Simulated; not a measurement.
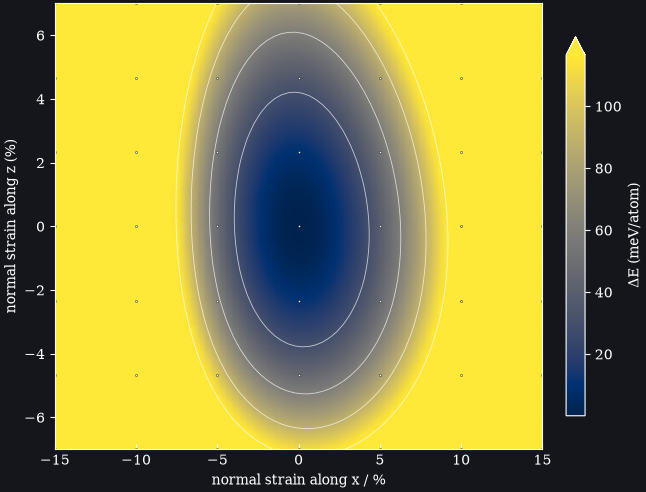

SiC (P6_3mc, No. 186; 8 atoms in the cell). The energy is mapped over two homogeneous strains (x along [1 0 0], y along [1 2 0], z along [0 0 1] of the conventional cell). First axis: normal strain along x. Second axis: normal strain along z. Nothing is relaxed (fractional coordinates fixed). The scan uses a 7 × 7 grid. All energies are given in meV/atom relative to the lowest grid point. The band gap closes in part of the range. Theory: DFT PBEsol, scalar-relativistic, plane waves, PAW. Settings: cutoff 520 eV, k-mesh 12×12×4 in the order of the run's cell vectors, gaussian smearing 0.05 eV, no spin polarisation.

Drawn: a smooth colour map with a few white contour lines, dots at the grid points, one colour for all values above the top of the scale. Between grid points the surface is interpolated.

### Where is the minimum, and how stiff is the crystal against these two strains (in GPa)?

The interpolated minimum is at 0.0 % and 0.0 %. Divided by the cell volume of 82.7 Å³, the second derivatives of the energy there are about 550 GPa along the first strain and 590 GPa along the second, with a cross term of about 38 GPa (clamped ions). Round the minimum the two coordinates are weakly coupled (coupling 0.07 in units of the two stiffnesses).

PAW datasets: the set soft_1.

Time and hardware: the run behind this (8 atoms in its input) took 24 min (wall time) on 2 threads of Arm Neoverse N1. The command was `dft run input.yaml --threads 2 --pin off --max-ram 4096MiB --backend cpu --events-out ev --progress --plain --runs-dir out`. The host was shared, and the program was a development build.
